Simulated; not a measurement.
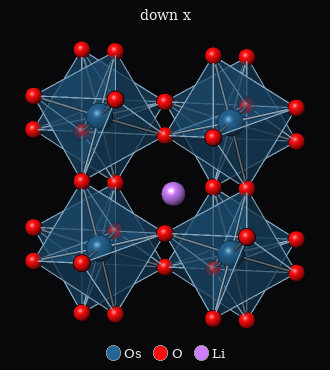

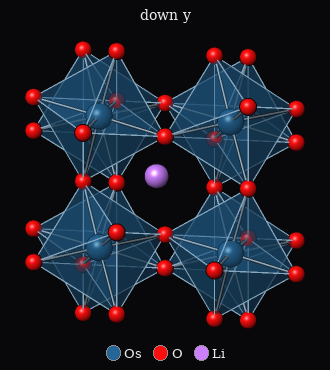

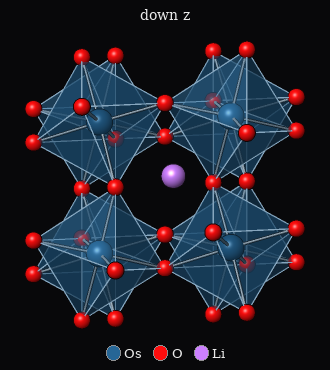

Blocks of 2 × 2 × 2 octahedra, seen down the three pseudocubic axes x, y and z (centre-to-centre directions).

System LiOsO₃; source of the atomic positions: the input geometry of an electronic-structure calculation (not necessarily at equilibrium).

Q: Which atoms centre the octahedra, which link them, and which fill the cavities?

A: Os at the centres, O at the shared corners, Li in the cavities: a perovskite-type framework of corner-sharing octahedra.

Q: Which views show in-phase and which out-of-phase tilting?

A: About x: out of phase, 13.8°; about y: out of phase, 13.8°; about z: out of phase, 13.8°. Glazer symbol a-a-a- (angles are the components of the best-fitting rigid rotation, averaged over the octahedra).

Q: What are the Os–O–Os angles?

A: Os–O–Os angles along x: 141.1°; along y: 141.1°; along z: 141.1°.

Q: Which space group does the whole structure have?

A: R3c (No. 161).

The calculation behind this (10 atoms in its input, 2 SCF iterations) was stopped at its time limit after 8.2 min of wall time on 2 threads of Intel Xeon Platinum 8259CL (Skylake/Cascade Lake). The host was shared, and the program was a development build.
